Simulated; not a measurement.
## Geometry relaxation, with input and output: C$_{11}$H$_{3}$ (part 3 of 3)

C$_{11}$H$_{3}$ (slab, 28 atoms in the cell); DFT PBE+D3(BJ), scalar-relativistic, plane waves, PAW, no spin polarisation; cutoff 420 eV, 5×10×1 k-mesh, Gaussian smearing of 0.05 eV. The structure derives from an entry of the Crystallography Open Database. The input holds or restrains some coordinates.

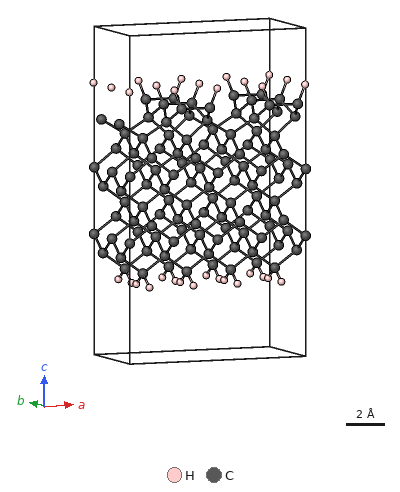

The geometry at step 4 of the log (ball-and-stick view of the 2 × 2 repeat of the cell, with the vacuum cut short, seen slightly off an axis).

Trajectory as extended XYZ (Å, eV, eV/Å), 7 frames, from step=1 to step=7
```
28
Lattice="5.0302 0.0000 0.0000 0.0000 2.5151 0.0000 0.0000 0.0000 29.3505" Properties=species:S:1:pos:R:3:forces:R:3 step=1 energy=-5608.24908
H     1.2575    0.3267    8.5000    0.0000  13.0435   0.5768
H     1.2575    2.1884    8.5000    0.0000 -13.0435   0.5768
H     3.7727    2.1884    8.5000    0.0000 -13.0437   0.5759
H     3.7727    0.3267    8.5000    0.0000  13.0437   0.5759
C     1.2575    1.2575    9.1582    0.0000   0.0000   0.1284
C     3.7727    1.2575    9.1582    0.0000   0.0000   0.1182
C     2.5151    1.2575   10.0475    0.0129   0.0000  -1.3983
C     0.0000    1.2575   10.0475   -0.0129   0.0000  -1.3983
C     2.5151    0.0000   10.9367   -0.0273   0.0000   0.1180
C     0.0000    0.0000   10.9367    0.0273   0.0000   0.1180
C     3.7727    0.0000   11.8259    0.0000   0.0000   0.0682
C     1.2575    0.0000   11.8259    0.0000   0.0000  -0.0786
C     3.7727    1.2575   12.7151    0.0000   0.0000   0.3629
C     1.2575    1.2575   12.7151    0.0000   0.0000  -0.3256
C     0.0194    1.2575   13.6056    0.0153   0.0000  -0.0060
C     2.4957    1.2575   13.6056   -0.0153   0.0000  -0.0060
C     0.0213    0.0000   14.4947   -0.0259   0.0000   0.0344
C     2.4938    0.0000   14.4947    0.0259   0.0000   0.0344
C     1.2575    0.0000   15.4670    0.0000   0.0000  -0.0168
C     3.7727    0.0000   15.3107    0.0000   0.0000   0.2136
C     1.2575    1.2575   16.4110    0.0000   0.0000  -0.2088
C     3.7727    1.2575   16.1461    0.0000   0.0000   0.5882
C     2.6049    1.2575   17.2117    0.3239   0.0000  -2.7904
C    -0.0898    1.2575   17.2117   -0.3239   0.0000  -2.7904
C     3.0817    0.0000   17.8951   -7.0693   0.0000   2.9102
C     4.4636    0.0000   17.8951    7.0693   0.0000   2.9102
H     4.7472    0.0000   18.9786    0.7754   0.0000  -0.4439
H     2.7981    0.0000   18.9786   -0.7754   0.0000  -0.4439
28
Lattice="5.0302 0.0000 0.0000 0.0000 2.5151 0.0000 0.0000 0.0000 29.3505" Properties=species:S:1:pos:R:3:forces:R:3 step=2 energy=-5609.25896
H     1.2575    0.3267    8.5000    0.0000  13.0432   0.5765
H     1.2575    2.1884    8.5000    0.0000 -13.0432   0.5765
H     3.7727    2.1884    8.5000    0.0000 -13.0434   0.5759
H     3.7727    0.3267    8.5000    0.0000  13.0434   0.5759
C     1.2575    1.2575    9.1582    0.0000   0.0000   0.1262
C     3.7727    1.2575    9.1582    0.0000   0.0000   0.1186
C     2.5151    1.2575   10.0475    0.0095   0.0000  -1.3979
C     0.0000    1.2575   10.0475   -0.0095   0.0000  -1.3979
C     2.5151    0.0000   10.9367   -0.0221   0.0000   0.1181
C     0.0000    0.0000   10.9367    0.0221   0.0000   0.1181
C     3.7727    0.0000   11.8259    0.0000   0.0000   0.0568
C     1.2575    0.0000   11.8259    0.0000   0.0000  -0.0731
C     3.7727    1.2575   12.7151    0.0000   0.0000   0.2966
C     1.2575    1.2575   12.7151    0.0000   0.0000  -0.2761
C     0.0180    1.2575   13.6052   -0.1056   0.0000  -0.0075
C     2.4971    1.2575   13.6052    0.1056   0.0000  -0.0075
C     0.0156    0.0000   14.4940    0.1174   0.0000   0.0083
C     2.4995    0.0000   14.4940   -0.1174   0.0000   0.0083
C     1.2575    0.0000   15.4522    0.0000   0.0000  -0.0090
C     3.7727    0.0000   15.3220    0.0000   0.0000  -0.0354
C     1.2575    1.2575   16.3874    0.0000   0.0000   0.0029
C     3.7727    1.2575   16.1590    0.0000   0.0000   0.9065
C     2.6039    1.2575   17.1903    0.4825   0.0000  -0.8996
C    -0.0888    1.2575   17.1903   -0.4825   0.0000  -0.8996
C     3.0252    0.0000   17.9675   -2.9062   0.0000   0.9528
C     4.5201    0.0000   17.9675    2.9062   0.0000   0.9528
H     4.9279    0.0000   19.0097   -0.0074   0.0000  -0.4858
H     2.6174    0.0000   19.0097    0.0074   0.0000  -0.4858
28
Lattice="5.0302 0.0000 0.0000 0.0000 2.5151 0.0000 0.0000 0.0000 29.3505" Properties=species:S:1:pos:R:3:forces:R:3 step=3 energy=-5609.36618
H     1.2575    0.3267    8.5000    0.0000  13.0433   0.5764
H     1.2575    2.1884    8.5000    0.0000 -13.0433   0.5764
H     3.7727    2.1884    8.5000    0.0000 -13.0434   0.5759
H     3.7727    0.3267    8.5000    0.0000  13.0434   0.5759
C     1.2575    1.2575    9.1582    0.0000   0.0000   0.1259
C     3.7727    1.2575    9.1582    0.0000   0.0000   0.1197
C     2.5151    1.2575   10.0475    0.0077   0.0000  -1.3979
C     0.0000    1.2575   10.0475   -0.0077   0.0000  -1.3979
C     2.5151    0.0000   10.9367   -0.0186   0.0000   0.1183
C     0.0000    0.0000   10.9367    0.0186   0.0000   0.1183
C     3.7727    0.0000   11.8259    0.0000   0.0000   0.0481
C     1.2575    0.0000   11.8259    0.0000   0.0000  -0.0659
C     3.7727    1.2575   12.7151    0.0000   0.0000   0.2609
C     1.2575    1.2575   12.7151    0.0000   0.0000  -0.2347
C     0.0160    1.2575   13.6050   -0.1320   0.0000   0.0186
C     2.4991    1.2575   13.6050    0.1320   0.0000   0.0186
C     0.0129    0.0000   14.4942    0.1195   0.0000   0.0325
C     2.5022    0.0000   14.4942   -0.1195   0.0000   0.0325
C     1.2575    0.0000   15.4434    0.0000   0.0000  -0.1417
C     3.7727    0.0000   15.3337    0.0000   0.0000  -0.2686
C     1.2575    1.2575   16.3705    0.0000   0.0000  -0.2392
C     3.7727    1.2575   16.1758    0.0000   0.0000   0.2982
C     2.5901    1.2575   17.1744    0.5494   0.0000  -0.1892
C    -0.0750    1.2575   17.1744   -0.5494   0.0000  -0.1892
C     2.9632    0.0000   17.9662    0.5393   0.0000  -0.9196
C     4.5821    0.0000   17.9662   -0.5393   0.0000  -0.9196
H     4.9117    0.0000   18.9731    0.7883   0.0000   1.2351
H     2.6336    0.0000   18.9731   -0.7883   0.0000   1.2351
28
Lattice="5.0302 0.0000 0.0000 0.0000 2.5151 0.0000 0.0000 0.0000 29.3505" Properties=species:S:1:pos:R:3:forces:R:3 step=4 energy=-5609.46842
H     1.2575    0.3267    8.5000    0.0000  13.0433   0.5765
H     1.2575    2.1884    8.5000    0.0000 -13.0433   0.5765
H     3.7727    2.1884    8.5000    0.0000 -13.0434   0.5759
H     3.7727    0.3267    8.5000    0.0000  13.0434   0.5759
C     1.2575    1.2575    9.1582    0.0000   0.0000   0.1264
C     3.7727    1.2575    9.1582    0.0000   0.0000   0.1192
C     2.5151    1.2575   10.0475    0.0090   0.0000  -1.3979
C     0.0000    1.2575   10.0475   -0.0090   0.0000  -1.3979
C     2.5151    0.0000   10.9367   -0.0193   0.0000   0.1184
C     0.0000    0.0000   10.9367    0.0193   0.0000   0.1184
C     3.7727    0.0000   11.8259    0.0000   0.0000   0.0432
C     1.2575    0.0000   11.8259    0.0000   0.0000  -0.0617
C     3.7727    1.2575   12.7151    0.0000   0.0000   0.2574
C     1.2575    1.2575   12.7151    0.0000   0.0000  -0.2307
C     0.0140    1.2575   13.6050   -0.0055   0.0000  -0.0058
C     2.5011    1.2575   13.6050    0.0055   0.0000  -0.0058
C     0.0147    0.0000   14.4939   -0.0112   0.0000   0.0321
C     2.5004    0.0000   14.4939    0.0112   0.0000   0.0321
C     1.2575    0.0000   15.4413    0.0000   0.0000  -0.0131
C     3.7727    0.0000   15.3315    0.0000   0.0000  -0.0556
C     1.2575    1.2575   16.3701    0.0000   0.0000  -0.0881
C     3.7727    1.2575   16.1810    0.0000   0.0000   0.0565
C     2.6045    1.2575   17.1744   -0.0228   0.0000   0.0787
C    -0.0894    1.2575   17.1744    0.0228   0.0000   0.0787
C     2.9666    0.0000   17.9851   -0.0669   0.0000  -0.0637
C     4.5787    0.0000   17.9851    0.0669   0.0000  -0.0637
H     4.9976    0.0000   19.0002    0.0781   0.0000   0.0098
H     2.5477    0.0000   19.0002   -0.0781   0.0000   0.0098
28
Lattice="5.0302 0.0000 0.0000 0.0000 2.5151 0.0000 0.0000 0.0000 29.3505" Properties=species:S:1:pos:R:3:forces:R:3 step=5 energy=-5609.46951
H     1.2575    0.3267    8.5000    0.0000  13.0433   0.5765
H     1.2575    2.1884    8.5000    0.0000 -13.0433   0.5765
H     3.7727    2.1884    8.5000    0.0000 -13.0434   0.5759
H     3.7727    0.3267    8.5000    0.0000  13.0434   0.5759
C     1.2575    1.2575    9.1582    0.0000   0.0000   0.1260
C     3.7727    1.2575    9.1582    0.0000   0.0000   0.1191
C     2.5151    1.2575   10.0475    0.0087   0.0000  -1.3979
C     0.0000    1.2575   10.0475   -0.0087   0.0000  -1.3979
C     2.5151    0.0000   10.9367   -0.0185   0.0000   0.1183
C     0.0000    0.0000   10.9367    0.0185   0.0000   0.1183
C     3.7727    0.0000   11.8259    0.0000   0.0000   0.0412
C     1.2575    0.0000   11.8259    0.0000   0.0000  -0.0590
C     3.7727    1.2575   12.7151    0.0000   0.0000   0.2520
C     1.2575    1.2575   12.7151    0.0000   0.0000  -0.2142
C     0.0134    1.2575   13.6051   -0.0044   0.0000  -0.0066
C     2.5017    1.2575   13.6051    0.0044   0.0000  -0.0066
C     0.0138    0.0000   14.4945   -0.0033   0.0000  -0.0187
C     2.5013    0.0000   14.4945    0.0033   0.0000  -0.0187
C     1.2575    0.0000   15.4378    0.0000   0.0000   0.0116
C     3.7727    0.0000   15.3327    0.0000   0.0000   0.0377
C     1.2575    1.2575   16.3631    0.0000   0.0000   0.1060
C     3.7727    1.2575   16.1859    0.0000   0.0000  -0.0986
C     2.6004    1.2575   17.1761    0.1289   0.0000  -0.0611
C    -0.0853    1.2575   17.1761   -0.1289   0.0000  -0.0611
C     2.9622    0.0000   17.9844   -0.0365   0.0000   0.0194
C     4.5831    0.0000   17.9844    0.0365   0.0000   0.0194
H     5.0159    0.0000   18.9942   -0.0007   0.0000   0.0333
H     2.5294    0.0000   18.9942    0.0007   0.0000   0.0333
28
Lattice="5.0302 0.0000 0.0000 0.0000 2.5151 0.0000 0.0000 0.0000 29.3505" Properties=species:S:1:pos:R:3:forces:R:3 step=6 energy=-5609.47037
H     1.2575    0.3267    8.5000    0.0000  13.0433   0.5765
H     1.2575    2.1884    8.5000    0.0000 -13.0433   0.5765
H     3.7727    2.1884    8.5000    0.0000 -13.0434   0.5759
H     3.7727    0.3267    8.5000    0.0000  13.0434   0.5759
C     1.2575    1.2575    9.1582    0.0000   0.0000   0.1261
C     3.7727    1.2575    9.1582    0.0000   0.0000   0.1191
C     2.5151    1.2575   10.0475    0.0089   0.0000  -1.3980
C     0.0000    1.2575   10.0475   -0.0089   0.0000  -1.3980
C     2.5151    0.0000   10.9367   -0.0189   0.0000   0.1182
C     0.0000    0.0000   10.9367    0.0189   0.0000   0.1182
C     3.7727    0.0000   11.8259    0.0000   0.0000   0.0409
C     1.2575    0.0000   11.8259    0.0000   0.0000  -0.0605
C     3.7727    1.2575   12.7151    0.0000   0.0000   0.2519
C     1.2575    1.2575   12.7151    0.0000   0.0000  -0.2217
C     0.0135    1.2575   13.6050    0.0046   0.0000   0.0002
C     2.5016    1.2575   13.6050   -0.0046   0.0000   0.0002
C     0.0142    0.0000   14.4943   -0.0024   0.0000  -0.0030
C     2.5009    0.0000   14.4943    0.0024   0.0000  -0.0030
C     1.2575    0.0000   15.4397    0.0000   0.0000   0.0018
C     3.7727    0.0000   15.3318    0.0000   0.0000   0.0076
C     1.2575    1.2575   16.3670    0.0000   0.0000  -0.0010
C     3.7727    1.2575   16.1832    0.0000   0.0000  -0.0056
C     2.6036    1.2575   17.1753   -0.0059   0.0000   0.0042
C    -0.0885    1.2575   17.1753    0.0059   0.0000   0.0042
C     2.9624    0.0000   17.9857   -0.0040   0.0000  -0.0057
C     4.5829    0.0000   17.9857    0.0040   0.0000  -0.0057
H     5.0160    0.0000   18.9962   -0.0015   0.0000   0.0025
H     2.5293    0.0000   18.9962    0.0015   0.0000   0.0025
28
Lattice="5.0302 0.0000 0.0000 0.0000 2.5151 0.0000 0.0000 0.0000 29.3505" Properties=species:S:1:pos:R:3:forces:R:3 step=7 energy=-5609.47037
H     1.2575    0.3267    8.5000    0.0000  13.0433   0.5765
H     1.2575    2.1884    8.5000    0.0000 -13.0433   0.5765
H     3.7727    2.1884    8.5000    0.0000 -13.0434   0.5759
H     3.7727    0.3267    8.5000    0.0000  13.0434   0.5759
C     1.2575    1.2575    9.1582    0.0000   0.0000   0.1261
C     3.7727    1.2575    9.1582    0.0000   0.0000   0.1191
C     2.5151    1.2575   10.0475    0.0089   0.0000  -1.3980
C     0.0000    1.2575   10.0475   -0.0089   0.0000  -1.3980
C     2.5151    0.0000   10.9367   -0.0189   0.0000   0.1182
C     0.0000    0.0000   10.9367    0.0189   0.0000   0.1182
C     3.7727    0.0000   11.8259    0.0000   0.0000   0.0409
C     1.2575    0.0000   11.8259    0.0000   0.0000  -0.0605
C     3.7727    1.2575   12.7151    0.0000   0.0000   0.2519
C     1.2575    1.2575   12.7151    0.0000   0.0000  -0.2217
C     0.0135    1.2575   13.6050    0.0046   0.0000   0.0002
C     2.5016    1.2575   13.6050   -0.0046   0.0000   0.0002
C     0.0142    0.0000   14.4943   -0.0024   0.0000  -0.0030
C     2.5009    0.0000   14.4943    0.0024   0.0000  -0.0030
C     1.2575    0.0000   15.4397    0.0000   0.0000   0.0018
C     3.7727    0.0000   15.3318    0.0000   0.0000   0.0076
C     1.2575    1.2575   16.3670    0.0000   0.0000  -0.0010
C     3.7727    1.2575   16.1832    0.0000   0.0000  -0.0056
C     2.6036    1.2575   17.1753   -0.0059   0.0000   0.0042
C    -0.0885    1.2575   17.1753    0.0059   0.0000   0.0042
C     2.9624    0.0000   17.9857   -0.0040   0.0000  -0.0057
C     4.5829    0.0000   17.9857    0.0040   0.0000  -0.0057
H     5.0160    0.0000   18.9962   -0.0015   0.0000   0.0025
H     2.5293    0.0000   18.9962    0.0015   0.0000   0.0025
```

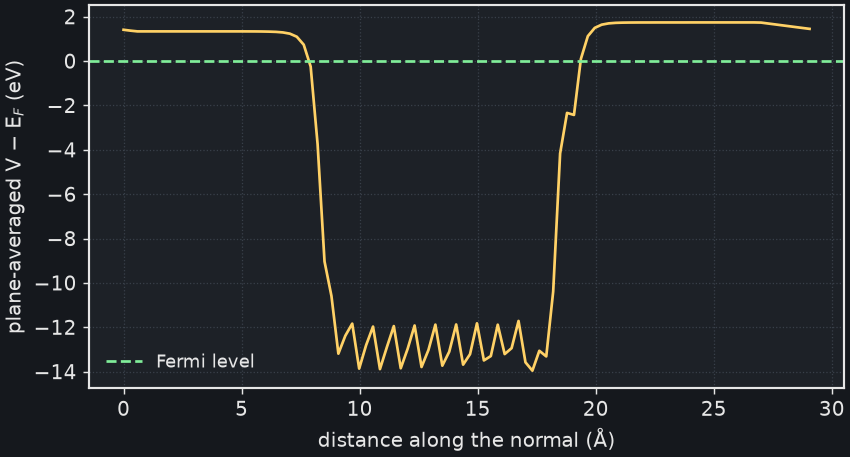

Plane average of the electrostatic potential energy of an electron across the cell, from the Fermi level. The vacuum level lies 1.74 eV above the Fermi level on the upper side and 1.34 eV on the lower.

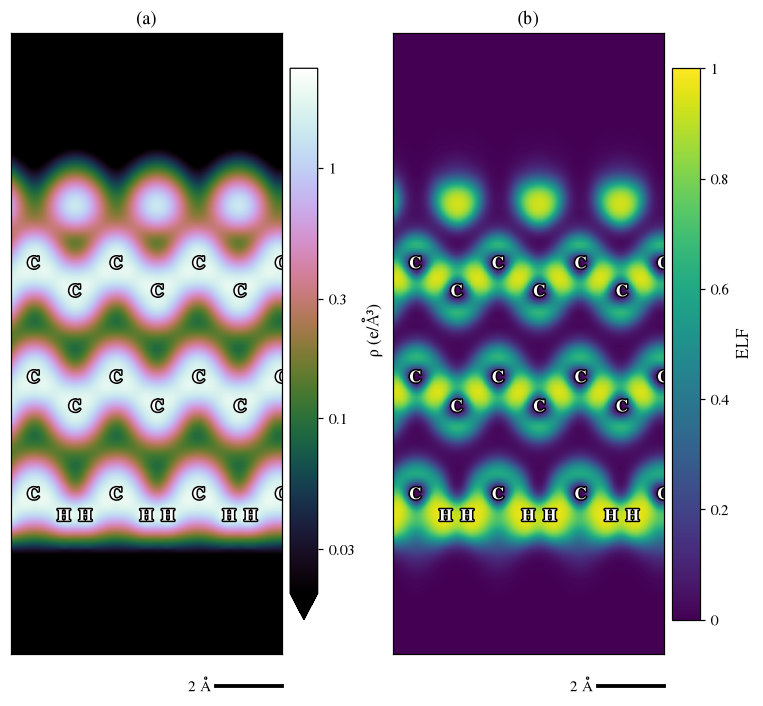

(a) valence electron density; (b) ELF on the (100) plane of the calculation cell, a cut from vacuum to vacuum. Atoms in the plane: H and C. C–C (1.52 Å): ρ is about 1.7 e/Å³ halfway; the ELF peaks at about 0.95 between the atoms (localised, shared-pair bonding). The density dies away to nearly zero in the vacuum. The fields are those of the smooth PAW valence density.

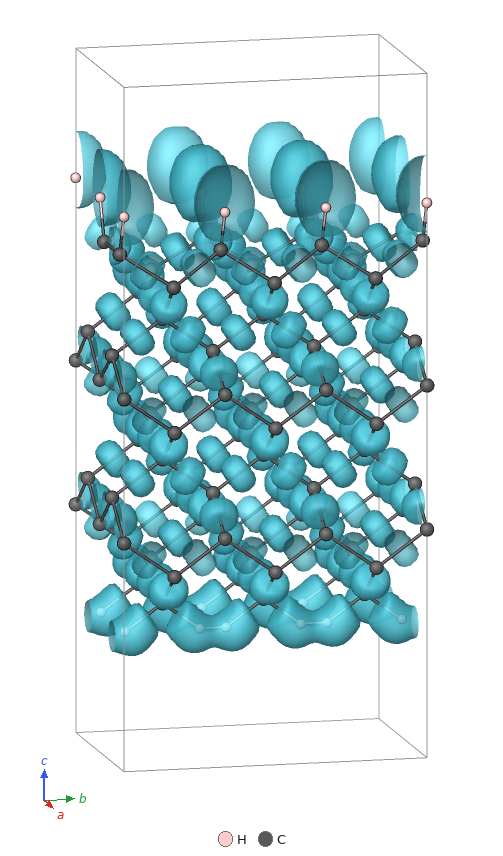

Isosurface of the ELF at 0.75 (cyan), seen slightly off an axis. Only the valence region is drawn (cores and ρ < 0.01 e/Å³ removed). Sticks mark near contacts. Counts are for one cell; the picture repeats the cell along the surface. Along the contacts the grid gives the following. C–H (1.10 Å): the ELF climbs to about 1 towards the hydrogen; a covalent bond by its length.

Results in brief

- outcome: converged under the restraints of the input
- electrons treated: 94
- free energy: −5609.4704 eV
- vacuum level above the Fermi level, top face: 1.74 eV
- vacuum level above the Fermi level, bottom face: 1.34 eV
- Fermi energy: 4.225 eV
- gap on the k-point mesh: 1.29 eV
- final volume: 371.33 Å³
- vacuum level above the Fermi level (upper face): 1.74 eV
- largest force (length of the vector) at the end, held atoms and coordinates included: 13.056 eV/Å
- hardware: 2 threads of Arm Neoverse V1, 24 GiB of memory available, shared host
- wall time: 4.8 min (CPU time 9.6 min)
- peak memory: 0.86 GiB

Remarks

Warnings of the run: the exchange-correlation potential is rough where the density is thin.
